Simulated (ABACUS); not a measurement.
Run report: MoS$_{2}$, single-point calculation at one volume of an equation of state (part 1 of 2)

- system: MoS$_{2}$ (R3m, 3 atoms in the cell)
- method: Kohn-Sham DFT of a periodic cell, PBEsol, PseudoDojo NC SR 0.4.1 PBEsol standard, no spin polarisation (ABACUS 3.10.1)

The structure derives from an entry of the Crystallography Open Database. It belongs to a series of runs on one base structure; here: volume scaled by 1.02.

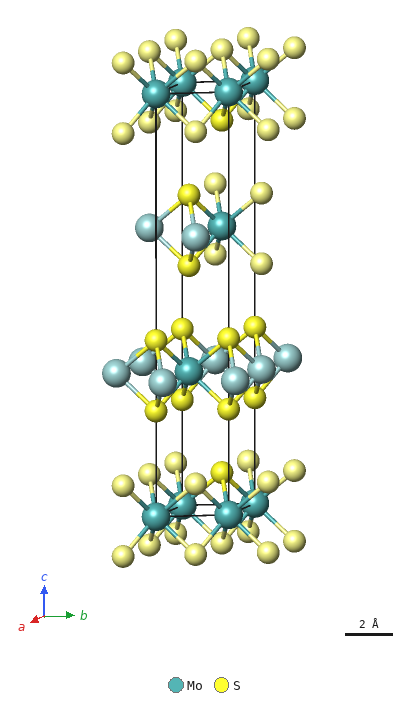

**Figure 1.** The structure (ball-and-stick view of the cell 3 times as large as that of the calculation, set on its symmetry axes, seen slightly off an axis; neighbours outside the cell are drawn fainter). An atom can appear more than once, as a periodic image. Near neighbours in the periodic cell (some may lie outside the picture): Mo has 6 S at 2.40 to 2.41 Å; S has 3 Mo at 2.40 to 2.41 Å.

### Key numbers

```json
{"quantity": "outcome", "value": "converged"}
{"quantity": "space group (tolerance 0.01 Å)", "value": "R3m (160)"}
{"quantity": "electrons treated", "value": "26"}
{"quantity": "free energy", "value": "−2514.7792 eV"}
{"quantity": "Fermi energy", "value": "11.172 eV"}
{"quantity": "gap on the k-point mesh", "value": "0.93 eV"}
{"quantity": "pressure", "value": "−2.56 GPa"}
{"quantity": "largest force (length of the vector)", "value": "0.142 eV/Å"}
{"quantity": "hardware", "value": "4 threads of Intel Xeon (Granite Rapids), 32 GiB of memory available, shared host"}
```

### Input
```
INPUT_PARAMETERS
suffix              MoS2
calculation         scf
basis_type          pw
pseudo_dir          ./
symmetry            1
dft_functional      pbesol
ecutwfc             81
pseudo_rcut         7
nspin               1
nbands              17
ks_solver           dav
smearing_method     fd
smearing_sigma      0.00367493
scf_thr             1e-08
scf_nmax            100
mixing_type         broyden
mixing_beta         0.7
cal_force           1
cal_stress          1
kpar                4
```

### File STRU
```
ATOMIC_SPECIES
Mo 95.9500 Mo.upf
S 32.0600 S.upf

LATTICE_CONSTANT
1.8897261246

LATTICE_VECTORS
1.5904638811 0.9182547499 6.1907296638
-1.5904638811 0.9182547499 6.1907296638
0.0000000000 -1.8365094997 6.1907296638

ATOMIC_POSITIONS
Direct

Mo
0.0
1
0.0000000000 0.0000000000 0.0000000000 1 1 1

S
0.0
2
0.4170000000 0.4170000000 0.4170000000 1 1 1
0.2500000000 0.2500000000 0.2500000000 1 1 1
```

### File KPT
```
K_POINTS
0
Gamma
10 10 10 0 0 0
```

Launch command:
```bash
OMP_NUM_THREADS=1 mpirun -np 4 abacus > log
```

### Output
```
ABACUS v3.10.1

               Atomic-orbital Based Ab-initio Computation at UStc

 ------------------------------------------------------------------------------------

 READING GENERAL INFORMATION
                           global_out_dir = OUT.MoS2/
                           global_in_card = INPUT
                               pseudo_dir = ./
                              orbital_dir =
                                    DSIZE = 4
                                    GSIZE = 1

 READING UNITCELL INFORMATION
                                    ntype = 2
                  lattice constant (Bohr) = 1.88973
              lattice constant (Angstrom) = 1

 READING ATOM TYPE 1
                               atom label = Mo
                      L=0, number of zeta = 1
                      L=1, number of zeta = 1
                      L=2, number of zeta = 1
             number of atom for this type = 1

 READING ATOM TYPE 2
                               atom label = S
                      L=0, number of zeta = 1
                      L=1, number of zeta = 1
                      L=2, number of zeta = 1
             number of atom for this type = 2

                        TOTAL ATOM NUMBER = 3
DIRECT COORDINATES
    atom                   x                   y                   z     mag                  vx                  vy                  vz
taud_Mo1            0.0000000000        0.0000000000        0.0000000000  0.0000        0.0000000000        0.0000000000        0.0000000000
taud_S1            0.4170000000        0.4170000000        0.4170000000  0.0000        0.0000000000        0.0000000000        0.0000000000
taud_S2            0.2500000000        0.2500000000        0.2500000000  0.0000        0.0000000000        0.0000000000        0.0000000000

                          Volume (Bohr^3) = 366.081
                             Volume (A^3) = 54.2475

 Lattice vectors: (Cartesian coordinate: in unit of a_0)
             +1.59046           +0.918255            +6.19073
             -1.59046           +0.918255            +6.19073
                   +0            -1.83651            +6.19073
 Reciprocal vectors: (Cartesian coordinate: in unit of 2 pi/a_0)
            +0.314374           +0.181504          +0.0538439
            -0.314374           +0.181504          +0.0538439
                   +0           -0.363007          +0.0538439
 The esolver type has been set to : ksdft_pw

                PAO radial cut off (Bohr) = 7

 Read in pseudopotential file is Mo.upf
                     pseudopotential type = NC
          exchange-correlation functional = PBESOL
                 nonlocal core correction = 1
                        valence electrons = 14
                                     lmax = 2
                           number of zeta = 4
                     number of projectors = 6
                           L of projector = 0
                           L of projector = 0
                           L of projector = 1
                           L of projector = 1
                           L of projector = 2
                           L of projector = 2
                PAO radial cut off (Bohr) = 7

 Read in pseudopotential file is S.upf
                     pseudopotential type = NC
          exchange-correlation functional = PBESOL
                 nonlocal core correction = 1
                        valence electrons = 6
                                     lmax = 2
                           number of zeta = 2
                     number of projectors = 6
                           L of projector = 0
                           L of projector = 0
                           L of projector = 1
                           L of projector = 1
                           L of projector = 2
                           L of projector = 2
     initial pseudo atomic orbital number = 18

 SETUP THE ELECTRONS NUMBER
            electron number of element Mo = 14
      total electron number of element Mo = 14
             electron number of element S = 6
       total electron number of element S = 12
            AUTOSET number of electrons:  = 26
                           occupied bands = 13
                                   NBANDS = 17
                                   NLOCAL = 27

%%%%%%%%%%%%%%%%%%%%%%%%%%%%%%%%%%%%%%%%%%%%%%%%%%%%%%%%%%%%%%%%%%%%%%%%%%%%%%%%%%%%%%%%%%%%%%%%%%%%%%%%%%
 Warning: the number of valence electrons in pseudopotential > 6 for Mo: [Kr] 4d5 5s1
 Pseudopotentials with additional electrons can yield (more) accurate outcomes, but may be less efficient.
 If you're confident that your chosen pseudopotential is appropriate, you can safely ignore this warning.
%%%%%%%%%%%%%%%%%%%%%%%%%%%%%%%%%%%%%%%%%%%%%%%%%%%%%%%%%%%%%%%%%%%%%%%%%%%%%%%%%%%%%%%%%%%%%%%%%%%%%%%%%%

 SETUP THE PLANE WAVE BASIS
 energy cutoff for charge/potential (unit:Ry) = 324
            fft grid for charge/potential = [ 72, 72, 72 ]
                        fft grid division = [ 1, 1, 1 ]
        big fft grid for charge/potential = [ 72, 72, 72 ]
                                     nbxx = 373248
                                     nrxx = 373248

 SETUP PLANE WAVES FOR CHARGE/POTENTIAL
                    number of plane waves = 35995
                         number of sticks = 1831

 PARALLEL PW FOR CHARGE/POTENTIAL
     PROC   COLUMNS(POT)             PW
        1           1831          35995
 --------------- sum -------------------
        1           1831          35995
                            number of |g| = 2730
                                  max |g| = 29.3068
                                  min |g| = 0

----------- Double Check Mixing Parameters Begin ------------
mixing_type: broyden
mixing_beta: 0.7
mixing_gg0: 1
mixing_gg0_min: 0.1
mixing_ndim: 8
----------- Double Check Mixing Parameters End ------------

 LATTICE VECTORS: (CARTESIAN COORDINATE: IN UNIT OF A0)
             +1.59046           +0.918255            +6.19073
             -1.59046           +0.918255            +6.19073
                   +0            -1.83651            +6.19073
                       right hand lattice = 1
                                   NORM_A = 6.45739
                                   NORM_B = 6.45739
                                   NORM_C = 6.45739
                           ALPHA (DEGREE) = 28.5175
                           BETA  (DEGREE) = 28.5175
                           GAMMA (DEGREE) = 28.5175

 The lattice vectors have been changed (STRU_SIMPLE.cif)

(for optimal symmetric configuration:)
                             BRAVAIS TYPE = 7
                     BRAVAIS LATTICE NAME = 07. Rhombohedral (Trigonal) cell
                                    ibrav = 7
                                    IBRAV = 7
                                  BRAVAIS = TRIGONAL (RHOMBOEDRIC) CELL
                       LATTICE CONSTANT A = 6.45739
                               COS(ALPHA) = 0.878671
Original cell was already a primitive cell.
                        ROTATION MATRICES = 12
              PURE POINT GROUP OPERATIONS = 6
                   SPACE GROUP OPERATIONS = 6
                                       C2 = 0
                                       C3 = 2
                                       C4 = 0
                                       C6 = 0
                                       S1 = 3
                                       S3 = 0
                                       S4 = 0
                                       S6 = 0
                              POINT GROUP = C_3v
                                       C2 = 0
                                       C3 = 2
                                       C4 = 0
                                       C6 = 0
                                       S1 = 3
                                       S3 = 0
                                       S4 = 0
                                       S6 = 0
               POINT GROUP IN SPACE GROUP = C_3v

 SETUP K-POINTS
                                    nspin = 1
                   Input type of k points = Monkhorst-Pack(Gamma)
                                   nkstot = 1000
                       right hand lattice = 1
(for reciprocal lattice: )
                             BRAVAIS TYPE = 7
                     BRAVAIS LATTICE NAME = 07. Rhombohedral (Trigonal) cell
                                    ibrav = 7
                       right hand lattice = 1
(for k-lattice: )
                             BRAVAIS TYPE = 7
                     BRAVAIS LATTICE NAME = 07. Rhombohedral (Trigonal) cell
                                    ibrav = 7
                       right hand lattice = 1
                        ROTATION MATRICES = 12
                               nkstot_ibz = 116
K-POINTS REDUCTION ACCORDING TO SYMMETRY
     IBZ    DIRECT_X    DIRECT_Y    DIRECT_Z  WEIGHT  ibz2bz
       1  0.00000000  0.00000000  0.00000000  0.0010       0
       2  0.10000000  0.00000000  0.00000000  0.0060       1
       3  0.20000000  0.00000000  0.00000000  0.0060       2
       4  0.30000000  0.00000000  0.00000000  0.0060       3
       5  0.40000000  0.00000000  0.00000000  0.0060       4
       6  0.50000000  0.00000000  0.00000000  0.0030       5
       7  0.10000000  0.10000000  0.00000000  0.0060      11
       8  0.20000000  0.10000000  0.00000000  0.0120      12
       9  0.30000000  0.10000000  0.00000000  0.0120      13
      10  0.40000000  0.10000000  0.00000000  0.0120      14
      11  0.50000000  0.10000000  0.00000000  0.0120      15
      12 -0.10000000  0.40000000  0.00000000  0.0120      16
      13 -0.10000000  0.30000000  0.00000000  0.0120      17
      14 -0.10000000  0.20000000  0.00000000  0.0120      18
      15 -0.10000000  0.10000000  0.00000000  0.0060      19
      16  0.20000000  0.20000000  0.00000000  0.0060      22
      17  0.30000000  0.20000000  0.00000000  0.0120      23
      18  0.40000000  0.20000000  0.00000000  0.0120      24
      19  0.50000000  0.20000000  0.00000000  0.0120      25
      20 -0.20000000  0.40000000  0.00000000  0.0120      26
      21 -0.20000000  0.30000000  0.00000000  0.0120      27
      22 -0.20000000  0.20000000  0.00000000  0.0060      28
      23  0.30000000  0.30000000  0.00000000  0.0060      33
      24  0.40000000  0.30000000  0.00000000  0.0120      34
      25  0.50000000  0.30000000  0.00000000  0.0120      35
      26 -0.30000000  0.40000000  0.00000000  0.0120      36
      27 -0.30000000  0.30000000  0.00000000  0.0060      37
      28  0.40000000  0.40000000  0.00000000  0.0060      44
      29  0.50000000  0.40000000  0.00000000  0.0120      45
      30 -0.40000000  0.40000000  0.00000000  0.0060      46
[... 86 further k points ...]

                               nkstot now = 116
[... K-POINTS DIRECT COORDINATES: 116 rows ...]

           k-point number in this process = 29
       minimum distributed K point number = 29
[... stars of the k points ...]

[... K-POINTS CARTESIAN COORDINATES: 29 rows ...]

[... K-POINTS DIRECT COORDINATES: 29 rows ...]

 SETUP PLANE WAVES FOR WAVE FUNCTIONS
     energy cutoff for wavefunc (unit:Ry) = 81
              fft grid for wave functions = [ 72, 72, 72 ]
                    number of plane waves = 5707
                         number of sticks = 537

 PARALLEL PW FOR WAVE FUNCTIONS
     PROC   COLUMNS(POT)             PW
        1            537           5707
 --------------- sum -------------------
        1            537           5707

 SETUP NONLOCAL PSEUDOPOTENTIALS IN PLANE WAVE BASIS
 Mo non-local projectors:
 projector 1 L=0
 projector 2 L=0
 projector 3 L=1
 projector 4 L=1
 projector 5 L=2
 projector 6 L=2
 S non-local projectors:
 projector 1 L=0
 projector 2 L=0
 projector 3 L=1
 projector 4 L=1
 projector 5 L=2
 projector 6 L=2
      TOTAL NUMBER OF NONLOCAL PROJECTORS = 54

 Init Non-Local PseudoPotential table :
 Init Non-Local-Pseudopotential done.

                                     npwx = 4557

 Make real space PAO into reciprocal space.
       max mesh points in Pseudopotential = 701
     dq(describe PAO in reciprocal space) = 0.01
                                    max q = 1084

 number of pseudo atomic orbitals for Mo is 4
WARNING: norm of atomic wavefunction # 3 of atomic type Mo is 0.999077, renormalized
WARNING: norm of atomic wavefunction # 4 of atomic type Mo is 0.989366, renormalized

 number of pseudo atomic orbitals for S is 2
WARNING: norm of atomic wavefunction # 1 of atomic type S is 0.999996, renormalized
WARNING: norm of atomic wavefunction # 2 of atomic type S is 0.999702, renormalized

 -------------------------------------------
 SELF-CONSISTENT
 -------------------------------------------

                                 init_chg = atomic

 PW ALGORITHM --------------- ION=   1  ELEC=   1--------------------------------

 Density error is 0.554249888162
                          Error Threshold = 0.01
----------------------------------------------------------
     Energy           Rydberg                 eV
----------------------------------------------------------
 E_KohnSham     -184.5704483510      -2511.2097799885
 E_Harris       -191.8826794699      -2610.6977882986
 E_Fermi        0.8741861869         11.8939132549
```
